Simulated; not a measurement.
**Se: geometry relaxation (part 2 of 2)**

Continued. System: Se (P3₁21, 3 atoms in the cell). Method: DFT PBE, scalar-relativistic, plane waves, PAW, no spin polarisation; cutoff 420 eV, 6×6×6 k-mesh, Gaussian smearing of 0.02 eV. The structure derives from an entry of the Crystallography Open Database.

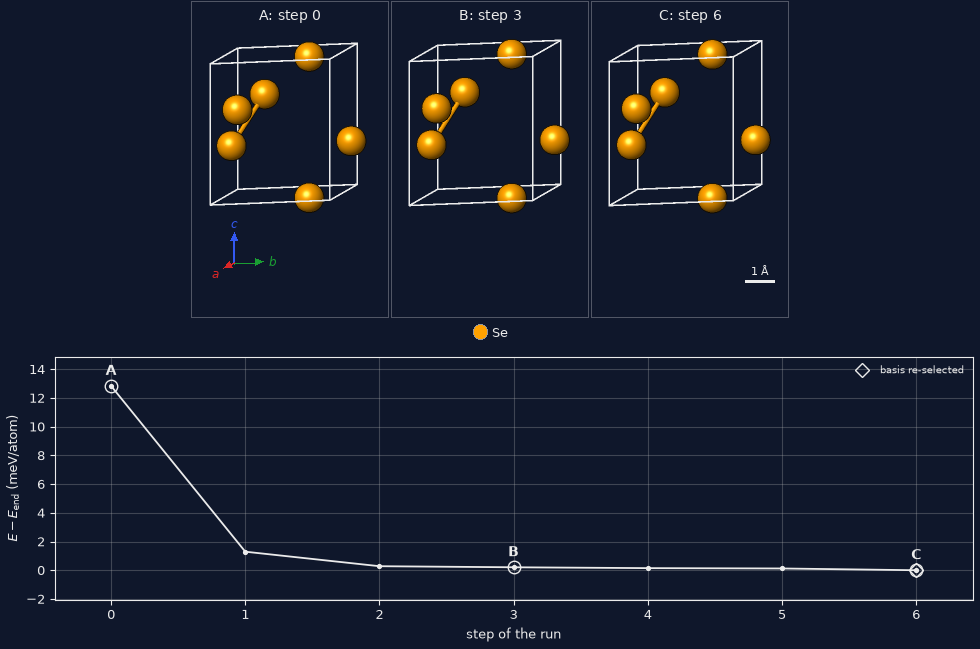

Figure 1. Frames of the relaxation (ball-and-stick view of the cell of the calculation, seen slightly off an axis) above the curves, on which the letters mark them (the first geometry is step 0 here and step 1 in the log).

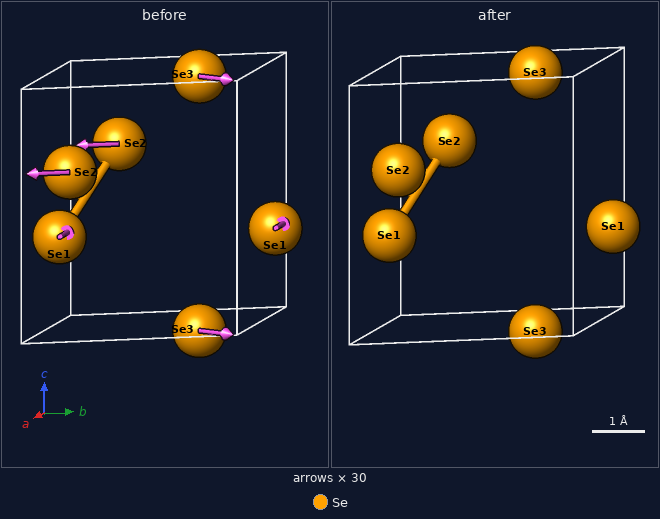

Figure 2. Before (left) and after (right) the relaxation, at one scale (ball-and-stick view of the cell of the calculation, seen slightly off an axis). The pink arrows give the displacements (without the part carried along by the change of the cell), magnified 30 times. The energy falls by 12.7 meV per atom in 5 geometry steps. Largest force component: 0.4 eV/Å at the start, under 0.0001 eV/Å at the end. Pressure: 2.78 GPa at the start and 0.01 GPa at the end. The largest moves relative to the cell, 0.031 Å, are those of Se1, Se2 and Se3. Cell: a = b 4.366 → 4.526 Å (+3.7 %), c 4.954 → 5.044 Å (+1.8 %). Volume +9.4 %. Among the contacts that change: Se1–Se2 2.373 → 2.401 Å. The space group stays P3_121 (No. 152). A last SCF at the same geometry on a re-selected plane-wave basis shifts the energy by −0.1 meV per atom. (Atoms are counted from 1 in the order of the input.)

```
basis re-selected at this cell: Δ(F+E_penalty+E_count) = -3.692e-4 eV, ΔP = -0.003 GPa vs the last step (what re-selecting the basis moved, of the pressure what is left beyond the Pulay correction that the steps carried, after the strain that the cell walked since its last selection, with what the two solves' SCF thresholds leave and, on support functions, any second-order correction that the steps lacked; it is no measure of the basis error at this ecutwfc). The dense FFT grid was sized anew with the basis: this SCF ran on 32×32×36 points, the steps before it on 30×30×36, so part of this shift can come from that change (see relax.cell in the input reference). This SCF's stress stands 9.27e-3 GPa from its target on what of the cell is left free (relax.cell.stress_tol is 5.00e-2 GPa) and its largest allowed force component is 4.80e-6 eV/Å (relax.f_tol is 5.00e-3 eV/Å): within both
SCF converged after 7 iterations
Free energy (F): -16407.237379 eV
Harris-Foulkes:  -16407.237379 eV  (|F-HF|=7.28e-12)
Internal energy: -16407.237379 eV  (E = F + TS)
E sigma→0 (E₀):  -16407.237379 eV
Fermi energy:    6.188909 eV
--- Per-component energies (eV) ---
  E_band       = -1274.901233
  E_kinetic    = 350.223872
  E_local      = -8066.107350  (includes V_loc(G=0)·N_el)
  E_nonlocal   = -1783.257919
  E_hartree    = 3931.384443
  E_xc         = -310.045391
  E_vxc        = -290.919765  (∫ρ·V_xc dr)
  E_paw        = -5736.077997  (= ΣΔE_a)
  E_vpaw       = 652.393230  (= ΣTr[D̂ρ^β])
  E_aug_tail   = -0.001782  (compensation charges beyond the density's cutoff)
  E_ewald      = -4793.355254
  E_smearing   = -0.000000  (= −TS)
  E_closure    = 0.000000  (closes the sum)
  Σ components = -16407.237379   (vs F -16407.237379, Δ=0.00e0)
--- Forces (eV/Å), atoms counted from 1 ---
  atom   1  Se     0.00000480     0.00000000    -0.00000000
  atom   2  Se    -0.00000240     0.00000415     0.00000000
  atom   3  Se    -0.00000240    -0.00000415     0.00000000
  max |Σ_I F_I| component: 5.32e-17 eV/Å
--- Stress (GPa, compression-positive) ---
        0.009274       0.000000       0.000000
        0.000000       0.009274      -0.000000
        0.000000      -0.000000       0.000337
  P = ⅓ Tr σ = 0.0063 GPa (0.063 kbar)
--- Band table (eV; the first three rows and the last of 34) ---
  k-point 0: bands = ["-42.4275", "-42.4275", "-42.3944", "-42.3885", "-42.3885", "-42.3462", "-42.2068", "-42.2020", "-42.2020", "-42.1561", "-42.1561", "-42.1529", "-42.1228", "-42.0990", "-42.0990", "-9.6963", "-5.8830", "-5.8830", "1.9440", "1.9440", "2.2521", "3.8280", "3.8280", "5.3647", "7.6107", "7.6107", "7.9718", "11.5532", "12.3424"]
  k-point 1: bands = ["-42.4364", "-42.4171", "-42.3950", "-42.3918", "-42.3835", "-42.3489", "-42.2067", "-42.2034", "-42.2006", "-42.1570", "-42.1552", "-42.1530", "-42.1215", "-42.1030", "-42.0961", "-9.5726", "-6.8886", "-4.9239", "1.5873", "2.1703", "2.3040", "3.8871", "4.0651", "5.1676", "7.4168", "7.4416", "7.7408", "12.1537", "12.5139"]
  k-point 2: bands = ["-42.4424", "-42.4077", "-42.3970", "-42.3937", "-42.3761", "-42.3563", "-42.2063", "-42.2047", "-42.1996", "-42.1576", "-42.1544", "-42.1533", "-42.1179", "-42.1078", "-42.0943", "-9.2064", "-7.8246", "-4.1837", "1.1918", "2.3397", "2.4112", "4.0957", "4.4929", "4.7371", "7.1147", "7.1471", "7.3331", "12.4184", "12.9641"]
  k-point 33: bands = ["-42.4444", "-42.4008", "-42.4008", "-42.3943", "-42.3664", "-42.3664", "-42.2057", "-42.2057", "-42.1992", "-42.1581", "-42.1536", "-42.1536", "-42.1136", "-42.1136", "-42.0929", "-8.3133", "-8.3133", "-4.7344", "0.3321", "1.1995", "1.1995", "4.8072", "5.4516", "5.4516", "6.7052", "8.4115", "8.4115", "12.3330", "13.5291"]
--- Relaxed structure (6 steps of the walk, 6 accepted, 1 SCFs on fresh bases) ---
  F+E_penalty+E_count = -16407.23737876 eV   max|allowed force component| = 4.795e-6 eV/Å   (the final SCF, on the basis selected at the relaxed cell)
  cell:  # Å, volume = 89.4644 Å³
    - [4.525715573827732, 2.992201687715763e-11, 8.840691757683186e-18]
    - [-2.2628577869397795, 3.919384657222723, -4.420345878892205e-18]
    - [1.003006074002665e-17, 1.1570197019280308e-32, 5.043652450656645]
  atoms:
    - { symbol: Se, position: [0.21859790619350547, 2.140877652361676e-19, 0.3333333333333332] }
    - { symbol: Se, position: [2.6278083923782093e-17, 0.21859790619350547, 0.6666666666666664] }
    - { symbol: Se, position: [0.7814020938064945, 0.7814020938064947, 1.1093900895349207e-19] }
```

**Trajectory as extended XYZ (Å, eV, eV/Å), 7 frames, from step=1 to step=7**
```
3
Lattice="4.3662 0.0000 0.0000 -2.1831 3.7812 0.0000 0.0000 0.0000 4.9536" Properties=species:S:1:pos:R:3:forces:R:3 step=1 energy=-16407.19888 pressure_GPa=2.78
Se    0.9841    0.0000    1.6512    0.4005   0.0000   0.0000
Se   -0.4921    0.8523    3.3024   -0.2003   0.3469   0.0000
Se    1.6910    2.9289    0.0000   -0.2003  -0.3469   0.0000
3
Lattice="4.4884 0.0000 0.0000 -2.2442 3.8871 0.0000 0.0000 0.0000 5.1186" Properties=species:S:1:pos:R:3:forces:R:3 step=2 energy=-16407.23351 pressure_GPa=-0.36
Se    0.9813    0.0000    1.7062   -0.0083   0.0000   0.0000
Se   -0.4907    0.8498    3.4124    0.0041  -0.0072   0.0000
Se    1.7536    3.0373    0.0000    0.0041   0.0072   0.0000
3
Lattice="4.4865 0.0000 0.0000 -2.2432 3.8854 0.0000 0.0000 0.0000 5.0654" Properties=species:S:1:pos:R:3:forces:R:3 step=3 energy=-16407.23654 pressure_GPa=-0.06
Se    0.9892    0.0000    1.6885   -0.0164   0.0000   0.0000
Se   -0.4946    0.8567    3.3770    0.0082  -0.0142   0.0000
Se    1.7486    3.0287    0.0000    0.0082   0.0142   0.0000
3
Lattice="4.4941 0.0000 0.0000 -2.2471 3.8920 0.0000 0.0000 0.0000 5.0537" Properties=species:S:1:pos:R:3:forces:R:3 step=4 energy=-16407.23676 pressure_GPa=0.01
Se    0.9901    0.0000    1.6846   -0.0103   0.0000   0.0000
Se   -0.4950    0.8574    3.3691    0.0052  -0.0090   0.0000
Se    1.7520    3.0346    0.0000    0.0052   0.0090   0.0000
3
Lattice="4.5111 0.0000 0.0000 -2.2556 3.9068 0.0000 0.0000 0.0000 5.0433" Properties=species:S:1:pos:R:3:forces:R:3 step=5 energy=-16407.23694 pressure_GPa=0.05
Se    0.9901    0.0000    1.6811   -0.0013   0.0000   0.0000
Se   -0.4951    0.8575    3.3622    0.0007  -0.0011   0.0000
Se    1.7605    3.0493    0.0000    0.0007   0.0011   0.0000
3
Lattice="4.5257 0.0000 0.0000 -2.2629 3.9194 0.0000 0.0000 0.0000 5.0437" Properties=species:S:1:pos:R:3:forces:R:3 step=6 energy=-16407.23701 pressure_GPa=0.01
Se    0.9893    0.0000    1.6812    0.0003   0.0000   0.0000
Se   -0.4947    0.8568    3.3624   -0.0002   0.0003   0.0000
Se    1.7682    3.0626    0.0000   -0.0002  -0.0003   0.0000
3
Lattice="4.5257 0.0000 0.0000 -2.2629 3.9194 0.0000 0.0000 0.0000 5.0437" Properties=species:S:1:pos:R:3:forces:R:3 step=7 energy=-16407.23738 pressure_GPa=0.01
Se    0.9893    0.0000    1.6812    0.0000   0.0000   0.0000
Se   -0.4947    0.8568    3.3624    0.0000   0.0000   0.0000
Se    1.7682    3.0626    0.0000    0.0000   0.0000   0.0000
```

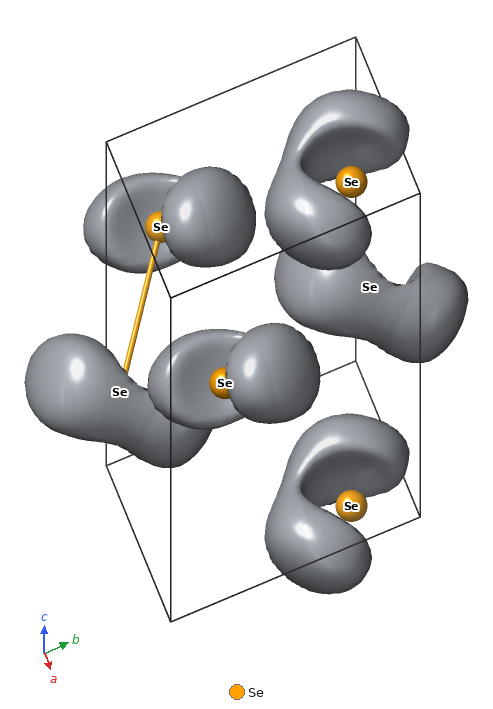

Figure 3. Isosurface of the ELF at 0.8 (grey), seen at an oblique angle. Only the valence region is drawn (cores and ρ < 0.01 e/Å³ removed). Sticks mark near contacts. The outline is the cell set on symmetry axes. Profiles from the grid: Se–Se (2.40 Å): the ELF peaks at about 0.70 between the atoms. The plotted fields are those of the smooth pseudo-waves, so they aren't physical inside the PAW spheres.

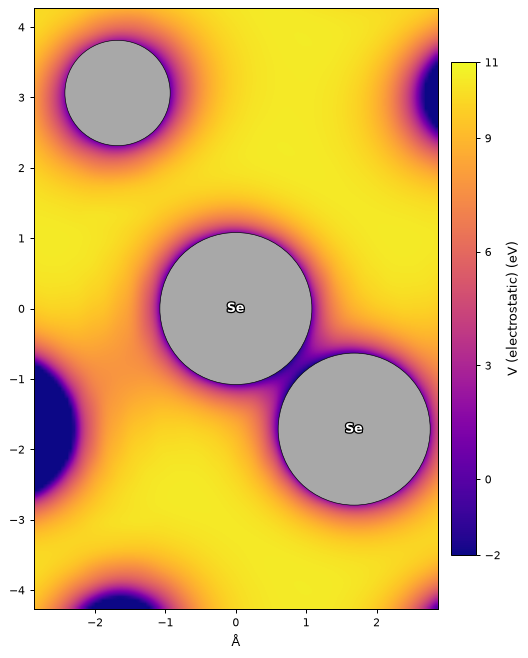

Figure 4. Electrostatic potential (local pseudopotential plus Hartree) felt by an electron on the (110) plane of the conventional cell. Grey discs, where drawn, cover atomic cores. The section cuts through Se sites. Outside the cores the potential energy rises away from the atoms and is highest about 2.4 Å from the nearest atoms; outside the discs it spans about 12 eV, and its zero is arbitrary.

The run was set up as follows.

**Input file**
```yaml
crystal:
  lattice:
    - [4.3661999489, 0.0, 0.0]
    - [-2.1830999745, 3.7812400738, 0.0]
    - [0.0, 0.0, 4.9536]
  atoms:
    - { symbol: Se, position: [0.2254, 0.0, 0.3333333333] }
    - { symbol: Se, position: [0.0, 0.2254, 0.6666666667] }
    - { symbol: Se, position: [0.7746, 0.7746, 0.0] }
basis:
  ecutwfc: 420
kpoints:
  mp_grid: { grid: [6, 6, 6] }
hamiltonian:
  xc: pbe
scf:
  occupations: { method: gaussian, width: 0.02 }
output:
  forces: true
  stress: true
  eigenvalues: true
  write_density: true
  write_potential: true
  elf: true
  volumetric_format: npy
relax:
  adjacent_minimum: "off"
  f_tol: 0.005
  max_steps: 80
  cell: { stress_tol: 0.05 }
```

Command:
```bash
dft run input.yaml --threads 1 --pin off --max-ram 2560MiB --backend cpu --events-out ev --progress --plain --runs-dir out
```

**Results in brief**

- outcome: converged
- space group (tolerance 0.01 Å): P3₁21 (152)
- electrons treated: 48
- free energy: −16407.2374 eV
- Fermi energy: 6.189 eV
- gap on the k-point mesh: 1.03 eV
- pressure: 0.01 GPa
- final volume: 89.46 Å³
- largest force (length of the vector) at the end: under 0.001 eV/Å
- final cell: a = 4.526 Å, b = 4.526 Å, c = 5.044 Å, α = 90.00°, β = 90.00°, γ = 120.00°
- hardware: 1 thread of Arm Neoverse V1, 24 GiB of memory available, shared host
- wall time: 78 s
- peak memory: 0.35 GiB
